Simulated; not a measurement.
# Run report: SrCuO$_{2}$, geometry relaxation (part 1 of 2)

SrCuO$_{2}$ (Cmcm, 8 atoms in the cell), computed with DFT PBE+U, scalar-relativistic, plane waves, PAW, Ueff = 4 eV on Cu d, no spin polarisation.

The structure derives from an entry of the Crystallography Open Database. It belongs to a series of runs on one base structure; here: volume × 0.94, shape and atoms relaxed.

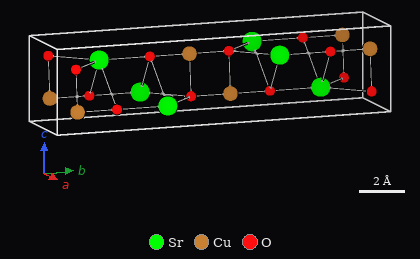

The input geometry (ball-and-stick view of the cell 2 times as large as that of the calculation, set on its symmetry axes, seen slightly off an axis).

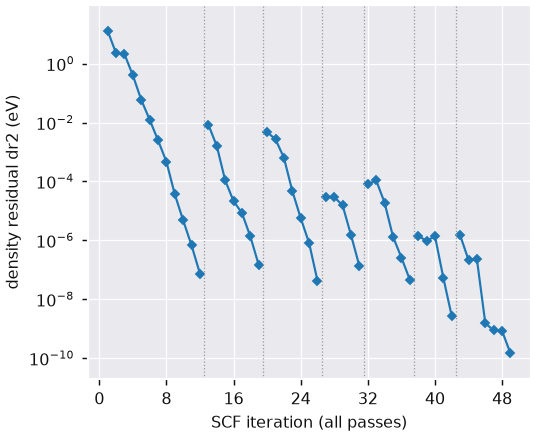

Convergence of the self-consistent field: density residual dr2 against the SCF iteration. The dotted lines part the SCF passes of the relaxation: geometry steps, rejected trials and re-solves on a re-selected basis. The 7 passes take 5 to 12 iterations each, 49 in all.

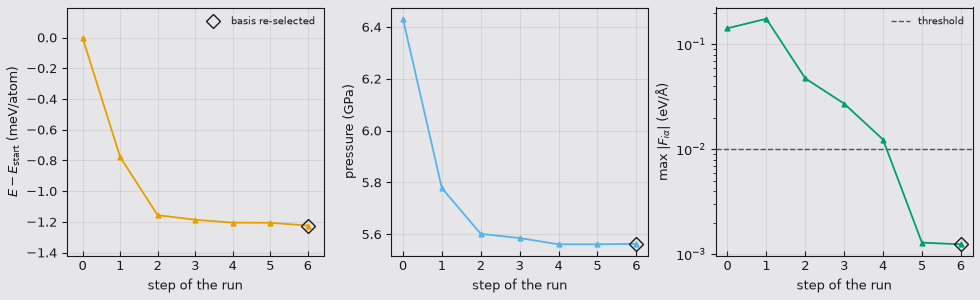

Progress of the relaxation, step by step (the first geometry is step 0 here and step 1 in the log).

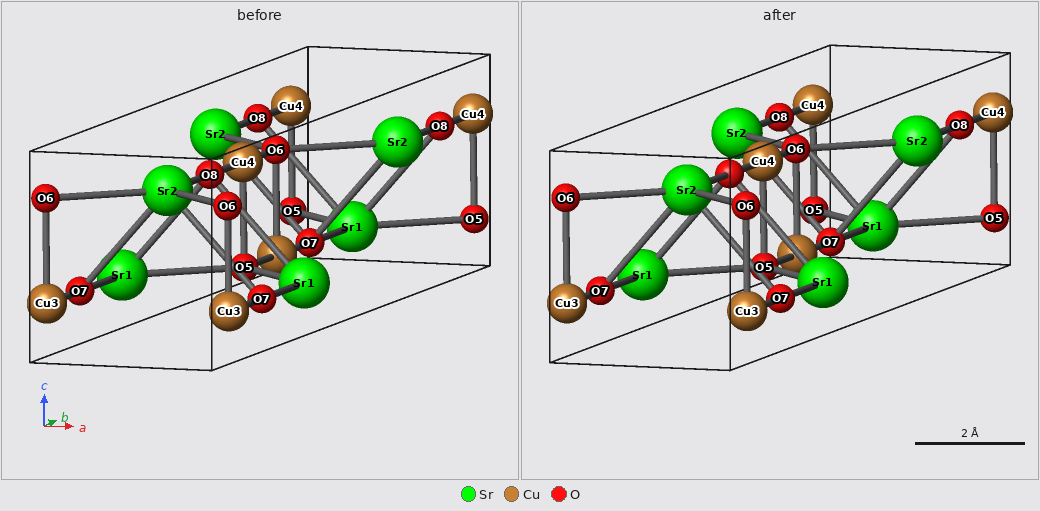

Before (left) and after (right) the relaxation, at one scale (ball-and-stick view of the cell 2 times as large as that of the calculation, set on its symmetry axes, seen slightly off an axis). Over 5 geometry steps the energy falls by 1.2 meV per atom. The largest force component goes from 0.14 to 0.0012 eV/Å. The pressure goes from 6.43 to 5.56 GPa. The largest moves relative to the cell, 0.007 Å, are those of Sr1 and Sr2. By element the largest moves are Sr 0.007 Å, O 0.003 Å, Cu 0.001 Å. The drawn cell changes at constant volume: a 3.536 → 3.501 Å (−1.0 %), b 16.022 → 16.140 Å (+0.7 %), c 3.924 → 3.934 Å (+0.3 %). Distances before and after: Cu3–O7 1.900 → 1.916 Å, Cu3–O5 1.892 → 1.905 Å, Sr1–O8 2.649 → 2.640 Å, Sr1–O7 2.439 → 2.446 Å. The space group stays Cmcm (No. 63). A last SCF at the same geometry on a re-selected plane-wave basis shifts the energy by next to nothing (0.0 meV per atom). (Atoms are counted from 1 in the order of the input.)

The input that produced these results follows, with the program's output.

Input:
```yaml
crystal:
  lattice:
    - [1.7680314061, -8.0110798515, 0.0]
    - [1.7680314061, 8.0110798515, 0.0]
    - [0.0, 0.0, 3.9244584909]
  atoms:
    - { symbol: Sr, position: [0.6677923743, 0.3322076257, 0.25] }
    - { symbol: Sr, position: [0.3322076257, 0.6677923743, 0.75] }
    - { symbol: Cu, position: [0.938589629, 0.061410371, 0.25] }
    - { symbol: Cu, position: [0.061410371, 0.938589629, 0.75] }
    - { symbol: O, position: [0.056672775, 0.943327225, 0.25] }
    - { symbol: O, position: [0.943327225, 0.056672775, 0.75] }
    - { symbol: O, position: [0.8199961781, 0.1800038219, 0.25] }
    - { symbol: O, position: [0.1800038219, 0.8199961781, 0.75] }
basis:
  ecutwfc: 420
kpoints:
  mp_grid: { grid: [10, 10, 10] }
hamiltonian:
  xc: pbe
  hubbard: { sites: [{ species: Cu, l: d, u_eff: 4.0 }] }
scf:
  occupations: { method: gaussian, width: 0.1 }
output:
  forces: true
  stress: true
  eigenvalues: true
relax:
  adjacent_minimum: "off"
  f_tol: 0.01
  max_steps: 30
  cell: { stress_tol: 0.1, fix: [volume] }
```

Command:
```bash
dft run input.yaml --threads 2 --pin off --max-ram 5120MiB --backend cpu --events-out ev --progress --plain --runs-dir out
```

What the program printed:
```
basis.fft_grid_basis auto: the FFT boxes are laid along the combinations [[1, 1, 0], [0, 1, 0], [0, 0, 1]] of the cell's own vectors, 3.536, 8.204 and 3.924 Å long. The dense box has 24×60×27 points. Along the cell's own vectors, as sized, it would have 60×60×27, 2.50 times as many. Of the 8 symmetry operations that the crystal satisfies within crystal.symmetry.tolerance (time reversal apart; of a slab, those that keep its plane) the dense box along the cell's own vectors carries 8, and the one as laid loses 4 of those. basis.fft_grid_basis: typed keeps the cell's own vectors: state it where this run's energies or levels are differenced outside the engine with another run's, or held beside a run that keeps those vectors.
Sr: projections on atomic orbitals take those of the free atom [Ar 3d10] 4s2 4p6 5s2, of charge +0.00 (hamiltonian.pseudopotentials.projection_atoms); the dataset's partial waves leave at most 2.8e-6 of an orbital's norm unspanned inside its sphere
Cu: projections on atomic orbitals take those of the free atom [Ne] 3s2 3p6 3d10 4s1, of charge +0.00 (hamiltonian.pseudopotentials.projection_atoms); the dataset's partial waves leave at most 2.0e-6 of an orbital's norm unspanned inside its sphere
O: projections on atomic orbitals take those of the free atom [He] 2s2 2p4, of charge +0.00 (hamiltonian.pseudopotentials.projection_atoms); the dataset's partial waves leave at most 1.9e-8 of an orbital's norm unspanned inside its sphere
Engine: dft, aarch64-unknown-linux-gnu
Pseudopotentials: kind: paw
Pseudopotential: Sr, paw, valence charge 10, recommended cutoff 420 eV (normal), Sr.paw
Pseudopotential: Cu, paw, valence charge 19, recommended cutoff 420 eV (normal), Cu.paw
Pseudopotential: O, paw, valence charge 6, recommended cutoff 420 eV (normal), O.paw
Functional definition: PBE
  parameter kappa = 0.804
  parameter beta = 0.06672455060314922
  exchange = pbe_x(kappa = kappa, mu = beta*pi^2/3)
  correlation = pbe_c(beta = beta)
Crystal: 8 atoms, lattice volume = 111.171 Å³
Basis set: ecut = 420 eV, 2163 PW (Γ), FFT grids on a1+a2, a2, a3, exchange–correlation on 48×120×54 points (8 copies of the dense FFT grid, shifted against one another)
Bands: 50, of which v1, the nominal top of the filled ones, is band 41 counted from 1 (40 counted from 0)
Symmetry: 8 space group operations
Space group: Cmcm (ITA 63), of the structure as read, at distance tolerance 4.8e-5 Å
k-points: 186 of 1000
Non-local potential: Sr, projectors of the file, l = 0: 3, l = 1: 2, l = 2: 2
Non-local potential: Cu, projectors of the file, l = 0: 3, l = 1: 2, l = 2: 3, l = 3: 1
Non-local potential: O, projectors of the file, l = 0: 2, l = 1: 2, l = 2: 1
PAW form: soft (Blöchl's): semilocal exchange-correlation on the pseudo side does not see the compensation charge
PAW one-centre angular grid: Sr, 110 points (default); XC on 64 Gauss nodes
PAW one-centre angular grid: Cu, 590 points (default); XC on 64 Gauss nodes
PAW one-centre angular grid: O, 110 points (default); XC on 64 Gauss nodes
Initial density: superposition of atomic densities (chi_scale 0.1, normalization cell, long waves of neutral atoms under a Hubbard term (reshape's long-wave potential 0.37 eV rms, cloud 2.61 Å wide))
Initial wavefunctions: pseudopotential atomic-orbital guess
Functional: x = pbe(κ = 0.804, μ = 0.2195149727645171), c = pbe(β = 0.06672455060314922)
SCF iter   1: F=—  HF=-22612.988945 eV  |F-HF|=—  |Δ(HF+E_count)|=         —  Δρ=8.44e-2  dr2=1.31e1  ethr=3.10e-3  ⟨swp⟩=8.7  Hψ=44886  notcnv=0  defer=45
preconditioner: auto → Resta (q_TF=auto, 2.593 Å⁻¹)  ε∞=6.4  [insulator: Δε(μ)=0.105 eV  Ē_g=11.926 eV  σ=0.100 eV  W_gap=0.52  n_scr=32 (ndim 8)  ℏωp=27.7 eV  f_vac=0.001  D(μ)=0.69/eV (n_scr^D=2)  ε∞_Penn≈6.4]
SCF iter   2: F=—  HF=-22611.243357 eV  |F-HF|=—  |Δ(HF+E_count)|=    1.75e0  Δρ=3.34e-2  dr2=2.26e0  ethr=3.10e-3  ⟨swp⟩=3.4  Hψ=18258  notcnv=0  defer=667
SCF iter   3: F=—  HF=-22610.923417 eV  |F-HF|=—  |Δ(HF+E_count)|=   3.20e-1  Δρ=4.25e-2  dr2=2.11e0  ethr=2.75e-3  ⟨swp⟩=2.8  Hψ=18592  notcnv=0  defer=683
SCF iter   4: F=—  HF=-22610.567198 eV  |F-HF|=—  |Δ(HF+E_count)|=   3.56e-1  Δρ=2.31e-2  dr2=4.04e-1  ethr=2.57e-3  ⟨swp⟩=3.1  Hψ=14854  notcnv=0  defer=691
SCF iter   5: F=—  HF=-22610.489896 eV  |F-HF|=—  |Δ(HF+E_count)|=   7.73e-2  Δρ=7.61e-3  dr2=5.94e-2  ethr=4.92e-4  ⟨swp⟩=2.2  Hψ=14819  notcnv=0  defer=691
SCF iter   6: F=—  HF=-22610.499014 eV  |F-HF|=—  |Δ(HF+E_count)|=   9.12e-3  Δρ=3.45e-3  dr2=1.26e-2  ethr=7.25e-5  ⟨swp⟩=2.0  Hψ=13658  notcnv=0  defer=688
SCF iter   7: F=—  HF=-22610.497519 eV  |F-HF|=—  |Δ(HF+E_count)|=   1.49e-3  Δρ=1.46e-3  dr2=2.51e-3  ethr=1.54e-5  ⟨swp⟩=2.0  Hψ=14247  notcnv=0  defer=684
SCF iter   8: F=—  HF=-22610.497819 eV  |F-HF|=—  |Δ(HF+E_count)|=   3.00e-4  Δρ=7.17e-4  dr2=4.70e-4  ethr=3.06e-6  ⟨swp⟩=2.0  Hψ=13592  notcnv=0  defer=684
SCF iter   9: F=—  HF=-22610.498102 eV  |F-HF|=—  |Δ(HF+E_count)|=   2.83e-4  Δρ=1.63e-4  dr2=3.65e-5  ethr=5.73e-7  ⟨swp⟩=2.0  Hψ=12512  notcnv=0  defer=684
SCF iter  10: F=—  HF=-22610.498110 eV  |F-HF|=—  |Δ(HF+E_count)|=   8.09e-6  Δρ=7.22e-5  dr2=4.75e-6  ethr=4.45e-8  ⟨swp⟩=2.0  Hψ=14051  notcnv=0  defer=684
SCF iter  11: F=—  HF=-22610.498113 eV  |F-HF|=—  |Δ(HF+E_count)|=   2.63e-6  Δρ=2.53e-5  dr2=6.70e-7  ethr=5.80e-9  ⟨swp⟩=2.0  Hψ=13649  notcnv=0  defer=684
SCF iter  12: F=-22610.498113 eV  HF=-22610.498113 eV  |F-HF|=1.26e-8  |Δ(HF+E_count)|=   1.39e-7  Δρ=6.56e-6  dr2=7.39e-8  ethr=1.22e-10  ⟨swp⟩=14.0  Hψ=56181  notcnv=0
SCF 1 converged in 12 iterations: F = -22610.498113 eV  dr2 = 7.39e-8
  greatest PAW one-centre occupation: 1.000 electrons in one spin orbital (limit 2), on the Cu atom at site 3 (counted from 0), in its partial waves of l = 0
relax step   1: F+E_penalty+E_count = -22610.49811320 eV  Δ(F+E_penalty+E_count) = +0.000e0 eV  max|allowed force component| = 1.427e-1 eV/Å  Δτ_max = 0.0000 Å  P = +6.432 GPa  Ω = 111.171 Å³  fix = [volume]  reactions: volume +6.432 GPa  (12 SCF iters, dr2 threshold 1.00e-7 eV, accepted)
Initial density: handed on by an earlier stage of this run
Initial wavefunctions: those handed on with the density
iter 1 solved again at ethr=9.90e-6 eV; its pass at ethr=3.10e-3 eV (dr2=8.12e-3 eV) is discarded
SCF iter   1: F=—  HF=-22610.505990 eV  |F-HF|=—  |Δ(HF+E_count)|=         —  Δρ=2.28e-3  dr2=8.50e-3  ethr=9.90e-6  ⟨swp⟩=2.4  Hψ=45802  notcnv=0
preconditioner: auto → LDOS  [insulator: Δε(μ)=0.132 eV  Ē_g=12.898 eV  σ=0.100 eV  W_gap=0.64  n_scr=32 (ndim 8)  ℏωp=27.7 eV  f_vac=0.048  D(μ)=1.15/eV (n_scr^D=2)  ε∞_Penn≈5.6  β→1.0]
SCF iter   2: F=—  HF=-22610.504735 eV  |F-HF|=—  |Δ(HF+E_count)|=   1.26e-3  Δρ=1.16e-3  dr2=1.61e-3  ethr=9.90e-6  ⟨swp⟩=2.0  Hψ=14986  notcnv=0
SCF iter   3: F=—  HF=-22610.504339 eV  |F-HF|=—  |Δ(HF+E_count)|=   3.96e-4  Δρ=3.09e-4  dr2=1.10e-4  ethr=1.96e-6  ⟨swp⟩=2.0  Hψ=14724  notcnv=0
SCF iter   4: F=—  HF=-22610.504329 eV  |F-HF|=—  |Δ(HF+E_count)|=   9.08e-6  Δρ=1.68e-4  dr2=2.15e-5  ethr=1.34e-7  ⟨swp⟩=2.0  Hψ=14450  notcnv=0
SCF iter   5: F=—  HF=-22610.504327 eV  |F-HF|=—  |Δ(HF+E_count)|=   2.42e-6  Δρ=1.12e-4  dr2=8.52e-6  ethr=2.63e-8  ⟨swp⟩=2.0  Hψ=14601  notcnv=0
SCF iter   6: F=—  HF=-22610.504326 eV  |F-HF|=—  |Δ(HF+E_count)|=   1.31e-6  Δρ=4.65e-5  dr2=1.36e-6  ethr=1.04e-8  ⟨swp⟩=2.0  Hψ=16526  notcnv=0
SCF iter   7: F=-22610.504325 eV  HF=-22610.504325 eV  |F-HF|=2.73e-8  |Δ(HF+E_count)|=   2.27e-7  Δρ=1.80e-5  dr2=1.46e-7  ethr=9.76e-10  ⟨swp⟩=8.2  Hψ=39950  notcnv=0
SCF 2 converged in 7 iterations: F = -22610.504325 eV  dr2 = 1.46e-7
relax step   2: F+E_penalty+E_count = -22610.50432545 eV  Δ(F+E_penalty+E_count) = -6.212e-3 eV  max|allowed force component| = 1.758e-1 eV/Å  Δτ_max = 0.0145 Å  P = +5.778 GPa  Ω = 111.171 Å³  energy of the carried Pulay correction = +2.183e-16 eV  fix = [volume]  reactions: volume +5.778 GPa  (7 SCF iters, dr2 threshold 8.00e-7 eV, accepted)
iter 1 solved again at ethr=5.02e-6 eV; its pass at ethr=3.10e-3 eV (dr2=4.12e-3 eV) is discarded
SCF iter   1: F=—  HF=-22610.508314 eV  |F-HF|=—  |Δ(HF+E_count)|=         —  Δρ=1.77e-3  dr2=4.75e-3  ethr=5.02e-6  ⟨swp⟩=2.8  Hψ=37409  notcnv=0
preconditioner: auto → LDOS  [insulator: Δε(μ)=0.120 eV  Ē_g=12.919 eV  σ=0.100 eV  W_gap=0.59  n_scr=32 (ndim 8)  ℏωp=27.7 eV  f_vac=0.047  D(μ)=1.29/eV (n_scr^D=2)  ε∞_Penn≈5.6  β→1.0]
SCF iter   2: F=—  HF=-22610.507934 eV  |F-HF|=—  |Δ(HF+E_count)|=   3.80e-4  Δρ=1.74e-3  dr2=2.70e-3  ethr=5.02e-6  ⟨swp⟩=2.0  Hψ=14765  notcnv=0
SCF iter   3: F=—  HF=-22610.507504 eV  |F-HF|=—  |Δ(HF+E_count)|=   4.30e-4  Δρ=9.35e-4  dr2=6.43e-4  ethr=3.29e-6  ⟨swp⟩=2.0  Hψ=14400  notcnv=0
SCF iter   4: F=—  HF=-22610.507368 eV  |F-HF|=—  |Δ(HF+E_count)|=   1.36e-4  Δρ=2.50e-4  dr2=4.80e-5  ethr=7.84e-7  ⟨swp⟩=2.0  Hψ=15831  notcnv=0
SCF iter   5: F=—  HF=-22610.507360 eV  |F-HF|=—  |Δ(HF+E_count)|=   7.94e-6  Δρ=9.27e-5  dr2=5.73e-6  ethr=5.86e-8  ⟨swp⟩=2.0  Hψ=12644  notcnv=0
SCF iter   6: F=—  HF=-22610.507360 eV  |F-HF|=—  |Δ(HF+E_count)|=   2.28e-7  Δρ=3.98e-5  dr2=8.19e-7  ethr=6.99e-9  ⟨swp⟩=2.4  Hψ=14122  notcnv=0
SCF iter   7: F=-22610.507360 eV  HF=-22610.507360 eV  |F-HF|=1.25e-8  |Δ(HF+E_count)|=   1.79e-8  Δρ=1.00e-5  dr2=4.28e-8  ethr=9.76e-10  ⟨swp⟩=7.4  Hψ=39825  notcnv=0
SCF 3 converged in 7 iterations: F = -22610.507360 eV  dr2 = 4.28e-8
relax step   3: F+E_penalty+E_count = -22610.50735976 eV  Δ(F+E_penalty+E_count) = -3.034e-3 eV  max|allowed force component| = 4.755e-2 eV/Å  Δτ_max = 0.0100 Å  P = +5.602 GPa  Ω = 111.171 Å³  energy of the carried Pulay correction = +2.183e-16 eV  fix = [volume]  reactions: volume +5.602 GPa  (7 SCF iters, dr2 threshold 8.00e-7 eV, accepted)
iter 1 solved again at ethr=3.24e-8 eV; its pass at ethr=3.10e-3 eV (dr2=2.66e-5 eV) is discarded
SCF iter   1: F=—  HF=-22610.507605 eV  |F-HF|=—  |Δ(HF+E_count)|=         —  Δρ=2.02e-4  dr2=2.86e-5  ethr=3.24e-8  ⟨swp⟩=2.5  Hψ=35987  notcnv=0
preconditioner: auto → LDOS  [insulator: Δε(μ)=0.123 eV  Ē_g=12.914 eV  σ=0.100 eV  W_gap=0.61  n_scr=32 (ndim 8)  ℏωp=27.7 eV  f_vac=0.047  D(μ)=1.26/eV (n_scr^D=2)  ε∞_Penn≈5.6  β→1.0]
SCF iter   2: F=—  HF=-22610.507606 eV  |F-HF|=—  |Δ(HF+E_count)|=   1.67e-6  Δρ=2.08e-4  dr2=2.97e-5  ethr=3.24e-8  ⟨swp⟩=2.0  Hψ=16865  notcnv=0
SCF iter   3: F=—  HF=-22610.507603 eV  |F-HF|=—  |Δ(HF+E_count)|=   3.66e-6  Δρ=1.55e-4  dr2=1.53e-5  ethr=3.24e-8  ⟨swp⟩=2.0  Hψ=16938  notcnv=0
SCF iter   4: F=—  HF=-22610.507599 eV  |F-HF|=—  |Δ(HF+E_count)|=   3.34e-6  Δρ=5.11e-5  dr2=1.50e-6  ethr=1.86e-8  ⟨swp⟩=2.0  Hψ=12692  notcnv=0
SCF iter   5: F=-22610.507599 eV  HF=-22610.507599 eV  |F-HF|=9.21e-8  |Δ(HF+E_count)|=   2.78e-7  Δρ=1.66e-5  dr2=1.33e-7  ethr=1.72e-10  ⟨swp⟩=6.4  Hψ=44305  notcnv=0
SCF 4 converged in 5 iterations: F = -22610.507599 eV  dr2 = 1.33e-7
relax step   4: F+E_penalty+E_count = -22610.50759909 eV  Δ(F+E_penalty+E_count) = -2.393e-4 eV  max|allowed force component| = 2.729e-2 eV/Å  Δτ_max = 0.0015 Å  P = +5.586 GPa  Ω = 111.171 Å³  energy of the carried Pulay correction = +2.183e-16 eV  fix = [volume]  reactions: volume +5.586 GPa  (5 SCF iters, dr2 threshold 1.41e-7 eV, accepted)
iter 1 solved again at ethr=9.46e-8 eV; its pass at ethr=3.10e-3 eV (dr2=7.75e-5 eV) is discarded
```

The PBE+U fixed-volume relaxation behind this (8 atoms in its input) took 3.7 min (wall time) on 2 threads of Arm Neoverse V2, with a peak memory of 1.5 GiB. The host was shared, so the time is rough. The program was a development build.
